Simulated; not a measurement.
# Field-gradient calculation of AlPO₄ (part 1 of 2)

The run: field-gradient calculation of AlPO₄ (30 atoms in the cell). Method and program: DFT, LDA, plane-wave PAW, default files, scalar-relativistic, no spin polarisation.

The structure derives from a Materials Project entry. It belongs to a series of runs on one base structure; here: functional LDA. Figures and captions count atoms from 1; the log counts them from 0 in places.

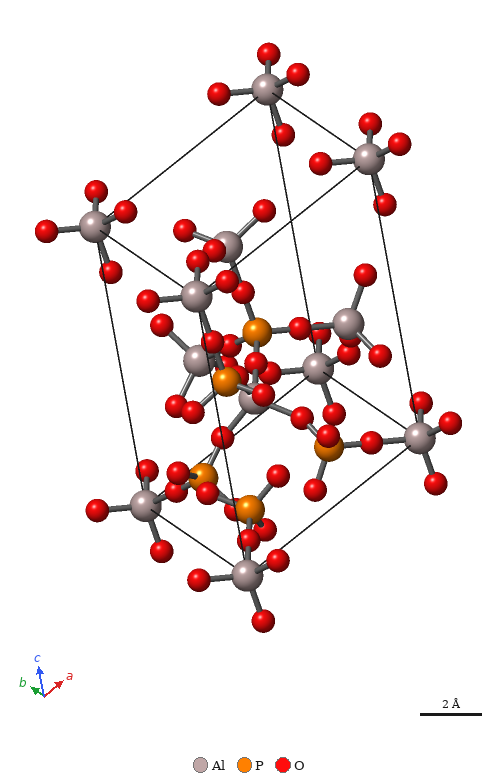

**Figure 1.** The structure as given in the input (ball-and-stick view of the cell of the calculation, seen slightly off an axis; bonded neighbours outside the cell are drawn too). Near neighbours in the crystal (not all of them lie inside the picture): Al has 4 O at 1.71 to 1.74 Å; P has 4 O at 1.50 to 1.52 Å; O has 1 Al at 1.71 to 1.74 Å and 1 P at 1.50 to 1.52 Å.

**The input**
```yaml
crystal:
  lattice:
    - [0.0, 6.8657412783, 6.8657412783]
    - [6.8657412783, 0.0, 6.8657412783]
    - [6.8657412783, 6.8657412783, 0.0]
  atoms:
    - { symbol: Al, position: [0.0, 0.0, 0.0] }
    - { symbol: Al, position: [0.36401674, 0.90794978, 0.36401674] }
    - { symbol: Al, position: [0.36401674, 0.36401674, 0.36401674] }
    - { symbol: Al, position: [0.90794978, 0.36401674, 0.36401674] }
    - { symbol: Al, position: [0.36401674, 0.36401674, 0.90794978] }
    - { symbol: P, position: [0.13529532, 0.13529532, 0.59411404] }
    - { symbol: P, position: [0.13529532, 0.13529532, 0.13529532] }
    - { symbol: P, position: [0.59411404, 0.13529532, 0.13529532] }
    - { symbol: P, position: [0.13529532, 0.59411404, 0.13529532] }
    - { symbol: P, position: [0.5, 0.5, 0.5] }
    - { symbol: O, position: [0.98449684, 0.24177843, 0.5319463] }
    - { symbol: O, position: [0.24177843, 0.98449684, 0.5319463] }
    - { symbol: O, position: [0.24177843, 0.24177843, 0.98449684] }
    - { symbol: O, position: [0.07209765, 0.07209765, 0.78370705] }
    - { symbol: O, position: [0.78370705, 0.07209765, 0.07209765] }
    - { symbol: O, position: [0.07209765, 0.07209765, 0.07209765] }
    - { symbol: O, position: [0.98449684, 0.24177843, 0.24177843] }
    - { symbol: O, position: [0.07209765, 0.78370705, 0.07209765] }
    - { symbol: O, position: [0.24177843, 0.98449684, 0.24177843] }
    - { symbol: O, position: [0.24177843, 0.5319463, 0.98449684] }
    - { symbol: O, position: [0.98449684, 0.5319463, 0.24177843] }
    - { symbol: O, position: [0.24177843, 0.5319463, 0.24177843] }
    - { symbol: O, position: [0.24177843, 0.24177843, 0.5319463] }
    - { symbol: O, position: [0.5319463, 0.98449684, 0.24177843] }
    - { symbol: O, position: [0.43628063, 0.69115811, 0.43628063] }
    - { symbol: O, position: [0.5319463, 0.24177843, 0.24177843] }
    - { symbol: O, position: [0.43628063, 0.43628063, 0.43628063] }
    - { symbol: O, position: [0.69115811, 0.43628063, 0.43628063] }
    - { symbol: O, position: [0.43628063, 0.43628063, 0.69115811] }
    - { symbol: O, position: [0.5319463, 0.24177843, 0.98449684] }
kpoints:
  mp_grid: { grid: [3, 3, 3] }
scf:
  occupations: { method: fermi_dirac, width: 0.02 }
hamiltonian:
  xc: lda
  pseudopotentials: { kind: paw }
output:
  forces: true
  stress: true
  populations: true
  efg:
    quadrupole_moments_barn: { Al: 0.1466, O: -0.02558 }
    contact_densities: true
  write_density: true
  write_potential: true
  elf: true
  volumetric_format: npy
```

Machine: 1 thread of Intel Xeon (Granite Rapids), 128 GiB of memory available, shared host.

Launched with:
```bash
dft run input.yaml --threads 1 --pin off --max-ram 2560MiB --backend cpu --events-out ev --progress --plain --runs-dir out
```

**What the program printed**
```
Engine: dft, x86_64-unknown-linux-gnu
Pseudopotentials: kind: paw
Pseudopotential: Al, paw, valence charge 3, recommended cutoff 420 eV (normal), Al.paw
Pseudopotential: P, paw, valence charge 5, recommended cutoff 420 eV (normal), P.paw
Pseudopotential: O, paw, valence charge 6, recommended cutoff 420 eV (normal), O.paw
Functional definition: SPW92
  exchange = slater_x
  correlation = pw_c
Crystal: 30 atoms, lattice volume = 647.280 Å³
Basis set: ecut = 420 eV, 12627 PW (Γ)
Bands: 110, of which v1, the nominal top of the filled ones, is band 80 counted from 1 (79 counted from 0)
Symmetry: 24 space group operations
Space group: F-43m (ITA 216), of the structure as read, at distance tolerance 8.7e-5 Å
k-points: 4 of 27 (time reversal used)
Non-local potential: Al, projectors of the file, l = 0: 2, l = 1: 2, l = 2: 1
Non-local potential: P, projectors of the file, l = 0: 2, l = 1: 2, l = 2: 2
Non-local potential: O, projectors of the file, l = 0: 2, l = 1: 2, l = 2: 1
PAW form: soft (Blöchl's): semilocal exchange-correlation on the pseudo side does not see the compensation charge
PAW frozen core: Al, regenerated for the run's functional, and the local potential with it (the file was generated under x = pbe(κ = 0.804, μ = 0.2195149727645171), c = pbe(β = 0.06672455060314922))
PAW frozen core: P, regenerated for the run's functional, and the local potential with it (the file was generated under x = pbe(κ = 0.804, μ = 0.2195149727645171), c = pbe(β = 0.06672455060314922))
PAW frozen core: O, regenerated for the run's functional, and the local potential with it (the file was generated under x = pbe(κ = 0.804, μ = 0.2195149727645171), c = pbe(β = 0.06672455060314922))
PAW one-centre angular grid: Al, 110 points (default); XC on 64 Gauss nodes
PAW one-centre angular grid: P, 110 points (default); XC on 64 Gauss nodes
PAW one-centre angular grid: O, 110 points (default); XC on 64 Gauss nodes
Initial density: superposition of atomic densities (neutral atoms: chi_scale 0, normalization atom), corrected by the library's trained network
Initial wavefunctions: pseudopotential atomic-orbital guess
Functional: x = slater, c = lda
SCF iter   1: F=—  HF=-17329.031888 eV  |F-HF|=—  |Δ(HF+E_count)|=         —  Δρ=9.80e-3  dr2=5.79e-1  ethr=1.77e-3  ⟨swp⟩=7.8  Hψ=2405  notcnv=0  defer=59
preconditioner: auto → Resta (q_TF=auto, 2.161 Å⁻¹)  ε∞=2.3  [insulator: Δε(μ)=5.299 eV  Ē_g=16.150 eV  σ=0.020 eV  W_gap=1.00  n_scr=112 (ndim 8)  ℏωp=18.5 eV  f_vac=0.442  D(μ)=0.00/eV (n_scr^D=0)  ε∞_Penn≈2.3  vacuum switching on, ρ_ref=1.9e-2 e/Å³]
SCF iter   2: F=—  HF=-17328.866703 eV  |F-HF|=—  |Δ(HF+E_count)|=   1.65e-1  Δρ=2.98e-3  dr2=2.54e-2  ethr=3.62e-4  ⟨swp⟩=3.0  Hψ=808  notcnv=0  defer=90
SCF iter   3: F=—  HF=-17328.860505 eV  |F-HF|=—  |Δ(HF+E_count)|=   6.20e-3  Δρ=1.18e-3  dr2=6.27e-3  ethr=1.59e-5  ⟨swp⟩=3.5  Hψ=637  notcnv=0  defer=90
SCF iter   4: F=—  HF=-17328.859458 eV  |F-HF|=—  |Δ(HF+E_count)|=   1.05e-3  Δρ=5.28e-4  dr2=1.56e-3  ethr=3.92e-6  ⟨swp⟩=3.5  Hψ=671  notcnv=0  defer=90
SCF iter   5: F=—  HF=-17328.859068 eV  |F-HF|=—  |Δ(HF+E_count)|=   3.90e-4  Δρ=1.12e-4  dr2=8.66e-5  ethr=9.76e-7  ⟨swp⟩=2.5  Hψ=622  notcnv=0  defer=90
SCF iter   6: F=—  HF=-17328.859517 eV  |F-HF|=—  |Δ(HF+E_count)|=   4.49e-4  Δρ=2.83e-5  dr2=4.22e-6  ethr=5.41e-8  ⟨swp⟩=2.5  Hψ=689  notcnv=0  defer=90
SCF iter   7: F=—  HF=-17328.859518 eV  |F-HF|=—  |Δ(HF+E_count)|=   1.02e-6  Δρ=5.04e-6  dr2=1.51e-7  ethr=2.64e-9  ⟨swp⟩=2.0  Hψ=596  notcnv=0  defer=90
SCF iter   8: F=-17328.859518 eV  HF=-17328.859518 eV  |F-HF|=1.38e-8  |Δ(HF+E_count)|=   3.68e-8  Δρ=2.18e-6  dr2=2.33e-8  ethr=6.25e-11  ⟨swp⟩=26.5  Hψ=4827  notcnv=0
SCF 1 converged in 8 iterations: F = -17328.859518 eV  dr2 = 2.33e-8
  greatest PAW one-centre occupation: 0.858 electrons in one spin orbital (limit 2), on the O atom at site 25 (counted from 0), in its partial waves of l = 0
```

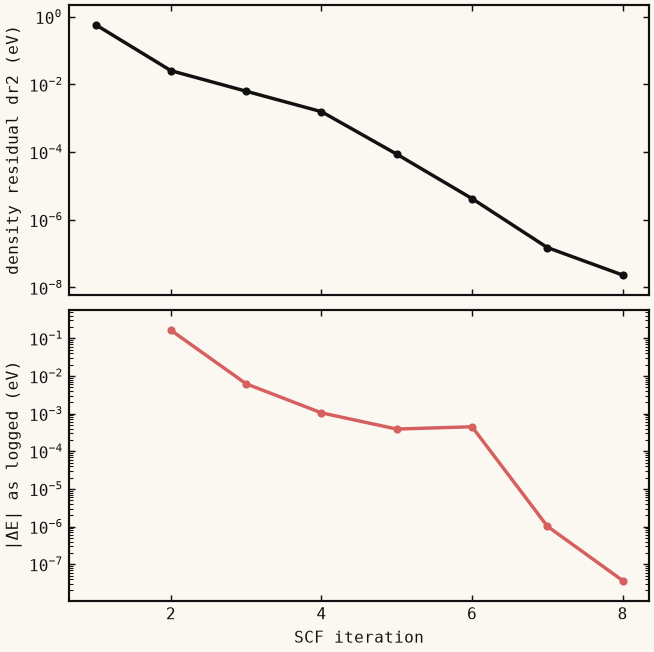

**Figure 2.** Convergence of the self-consistent field: density residual dr2 and size of the energy change against the SCF iteration. The residual falls at every step.

```
SCF converged after 8 iterations
Free energy (F): -17328.859518 eV
Harris-Foulkes:  -17328.859518 eV  (|F-HF|=1.38e-8)
Internal energy: -17328.859518 eV  (E = F + TS)
E sigma→0 (E₀):  -17328.859518 eV
Fermi energy:    0.959484 eV
--- Per-component energies (eV) ---
  E_band       = -1432.421018
  E_kinetic    = 4074.983539
  E_local      = -19212.652418  (includes V_loc(G=0)·N_el)
  E_nonlocal   = 1216.259982
  E_hartree    = 7821.305008
  E_xc         = -1962.199104
  E_vxc        = -2328.293229  (∫ρ·V_xc dr)
  E_paw        = -7883.829653  (= ΣΔE_a)
  E_vpaw       = -825.385983  (= ΣTr[D̂ρ^β])
  E_aug_tail   = 0.052037  (compensation charges beyond the density's cutoff)
  E_ewald      = -1385.582678
  E_core_change = 2.803770  (= ΣΔE_core)
  E_smearing   = -0.000000  (= −TS)
  E_closure    = 0.000000  (closes the sum)
  Σ components = -17328.859518   (vs F -17328.859518, Δ=0.00e0)
--- Forces (eV/Å), atoms counted from 1 ---
  atom   1  Al     0.00000000    -0.00000000     0.00000000
  atom   2  Al     0.06069131    -0.06069131     0.06069131
  atom   3  Al    -0.06069131    -0.06069131    -0.06069131
  atom   4  Al    -0.06069131     0.06069131     0.06069131
  atom   5  Al     0.06069131     0.06069131    -0.06069131
  atom   6  P     -0.12520702    -0.12520702     0.12520702
  atom   7  P      0.12520702     0.12520702     0.12520702
  atom   8  P      0.12520702    -0.12520702    -0.12520702
  atom   9  P     -0.12520702     0.12520702    -0.12520702
  atom  10  P     -0.00000000     0.00000000     0.00000000
  atom  11  O      0.00819956    -0.25085418    -0.00819956
  atom  12  O     -0.25085418     0.00819956    -0.00819956
  atom  13  O     -0.00819956    -0.00819956     0.25085418
  atom  14  O      0.19401679     0.19401679    -0.19401679
  atom  15  O     -0.19401679     0.19401679     0.19401679
  atom  16  O     -0.19401679    -0.19401679    -0.19401679
  atom  17  O      0.25085418    -0.00819956    -0.00819956
  atom  18  O      0.19401679    -0.19401679     0.19401679
  atom  19  O     -0.00819956     0.25085418    -0.00819956
  atom  20  O     -0.25085418    -0.00819956     0.00819956
  atom  21  O      0.00819956    -0.00819956    -0.25085418
  atom  22  O      0.00819956     0.25085418     0.00819956
  atom  23  O      0.00819956     0.00819956     0.25085418
  atom  24  O     -0.00819956     0.00819956    -0.25085418
  atom  25  O      0.16885799    -0.16885799     0.16885799
  atom  26  O      0.25085418     0.00819956     0.00819956
  atom  27  O     -0.16885799    -0.16885799    -0.16885799
  atom  28  O     -0.16885799     0.16885799     0.16885799
  atom  29  O      0.16885799     0.16885799    -0.16885799
  atom  30  O     -0.00819956    -0.25085418     0.00819956
  max |Σ_I F_I| component: 2.32e-16 eV/Å
--- Stress (GPa, compression-positive) ---
       -0.441754      -0.000000      -0.000000
       -0.000000      -0.441754       0.000000
       -0.000000       0.000000      -0.441754
  P = ⅓ Tr σ = -0.4418 GPa (-4.418 kbar)
--- PAW observables at the nuclei: V_zz in 10²¹ V/m², potentials from the cell's mean, atoms counted from 1 ---
  atom   1  Al V_zz =    -0.000000   η = 0.0000   by run symmetry: forbidden   C_q = -0.0000 MHz
            electrostatic potential = -1221.769794 V   contact ρ = 9978.299079 e/Å³
  atom   2  Al V_zz =    -0.623178   η = 0.0000   by run symmetry: allowed   C_q = -2.2090 MHz
            electrostatic potential = -1221.647111 V   contact ρ = 9978.615113 e/Å³
  atom   3  Al V_zz =    -0.623178   η = 0.0000   by run symmetry: allowed   C_q = -2.2090 MHz
            electrostatic potential = -1221.647111 V   contact ρ = 9978.615113 e/Å³
  atom   4  Al V_zz =    -0.623178   η = 0.0000   by run symmetry: allowed   C_q = -2.2090 MHz
            electrostatic potential = -1221.647111 V   contact ρ = 9978.615113 e/Å³
  atom   5  Al V_zz =    -0.623178   η = 0.0000   by run symmetry: allowed   C_q = -2.2090 MHz
            electrostatic potential = -1221.647111 V   contact ρ = 9978.615113 e/Å³
  atom   6  P  V_zz =    -0.645784   η = 0.0000   by run symmetry: allowed
            electrostatic potential = -1483.341892 V   contact ρ = 15864.787413 e/Å³
  atom   7  P  V_zz =    -0.645784   η = 0.0000   by run symmetry: allowed
            electrostatic potential = -1483.341892 V   contact ρ = 15864.787413 e/Å³
  atom   8  P  V_zz =    -0.645784   η = 0.0000   by run symmetry: allowed
            electrostatic potential = -1483.341892 V   contact ρ = 15864.787413 e/Å³
  atom   9  P  V_zz =    -0.645784   η = 0.0000   by run symmetry: allowed
            electrostatic potential = -1483.341892 V   contact ρ = 15864.787413 e/Å³
  atom  10  P  V_zz =    -0.000000   η = 0.0000   by run symmetry: forbidden
            electrostatic potential = -1483.052522 V   contact ρ = 15864.162579 e/Å³
  atom  11  O  V_zz =   +10.278255   η = 0.1446   by run symmetry: allowed   C_q = -6.3573 MHz
            electrostatic potential = -614.424352 V   contact ρ = 2121.733852 e/Å³
  atom  12  O  V_zz =   +10.278255   η = 0.1446   by run symmetry: allowed   C_q = -6.3573 MHz
            electrostatic potential = -614.424352 V   contact ρ = 2121.733852 e/Å³
  atom  13  O  V_zz =   +10.278255   η = 0.1446   by run symmetry: allowed   C_q = -6.3573 MHz
            electrostatic potential = -614.424352 V   contact ρ = 2121.733852 e/Å³
  atom  14  O  V_zz =   +10.759152   η = 0.0000   by run symmetry: allowed   C_q = -6.6548 MHz
            electrostatic potential = -614.428442 V   contact ρ = 2120.870161 e/Å³
  atom  15  O  V_zz =   +10.759152   η = 0.0000   by run symmetry: allowed   C_q = -6.6548 MHz
            electrostatic potential = -614.428442 V   contact ρ = 2120.870161 e/Å³
  atom  16  O  V_zz =   +10.759152   η = 0.0000   by run symmetry: allowed   C_q = -6.6548 MHz
            electrostatic potential = -614.428442 V   contact ρ = 2120.870161 e/Å³
  atom  17  O  V_zz =   +10.278255   η = 0.1446   by run symmetry: allowed   C_q = -6.3573 MHz
            electrostatic potential = -614.424352 V   contact ρ = 2121.733852 e/Å³
  atom  18  O  V_zz =   +10.759152   η = 0.0000   by run symmetry: allowed   C_q = -6.6548 MHz
            electrostatic potential = -614.428442 V   contact ρ = 2120.870161 e/Å³
  atom  19  O  V_zz =   +10.278255   η = 0.1446   by run symmetry: allowed   C_q = -6.3573 MHz
            electrostatic potential = -614.424352 V   contact ρ = 2121.733852 e/Å³
  atom  20  O  V_zz =   +10.278255   η = 0.1446   by run symmetry: allowed   C_q = -6.3573 MHz
            electrostatic potential = -614.424352 V   contact ρ = 2121.733852 e/Å³
  atom  21  O  V_zz =   +10.278255   η = 0.1446   by run symmetry: allowed   C_q = -6.3573 MHz
            electrostatic potential = -614.424352 V   contact ρ = 2121.733852 e/Å³
  atom  22  O  V_zz =   +10.278255   η = 0.1446   by run symmetry: allowed   C_q = -6.3573 MHz
            electrostatic potential = -614.424352 V   contact ρ = 2121.733852 e/Å³
  atom  23  O  V_zz =   +10.278255   η = 0.1446   by run symmetry: allowed   C_q = -6.3573 MHz
            electrostatic potential = -614.424352 V   contact ρ = 2121.733852 e/Å³
  atom  24  O  V_zz =   +10.278255   η = 0.1446   by run symmetry: allowed   C_q = -6.3573 MHz
            electrostatic potential = -614.424352 V   contact ρ = 2121.733852 e/Å³
  atom  25  O  V_zz =   +11.028024   η = 0.0000   by run symmetry: allowed   C_q = -6.8211 MHz
            electrostatic potential = -614.242678 V   contact ρ = 2120.880536 e/Å³
  atom  26  O  V_zz =   +10.278255   η = 0.1446   by run symmetry: allowed   C_q = -6.3573 MHz
            electrostatic potential = -614.424352 V   contact ρ = 2121.733852 e/Å³
  atom  27  O  V_zz =   +11.028024   η = 0.0000   by run symmetry: allowed   C_q = -6.8211 MHz
            electrostatic potential = -614.242678 V   contact ρ = 2120.880536 e/Å³
  atom  28  O  V_zz =   +11.028024   η = 0.0000   by run symmetry: allowed   C_q = -6.8211 MHz
            electrostatic potential = -614.242678 V   contact ρ = 2120.880536 e/Å³
  atom  29  O  V_zz =   +11.028024   η = 0.0000   by run symmetry: allowed   C_q = -6.8211 MHz
            electrostatic potential = -614.242678 V   contact ρ = 2120.880536 e/Å³
  atom  30  O  V_zz =   +10.278255   η = 0.1446   by run symmetry: allowed   C_q = -6.3573 MHz
            electrostatic potential = -614.424352 V   contact ρ = 2121.733852 e/Å³
--- Band table (eV) ---
```

Cost: the run behind this (30 atoms in its input) took 22 s on one thread of Intel Xeon 6975P-C (Granite Rapids). The machine was shared with other jobs. The program was a development build.
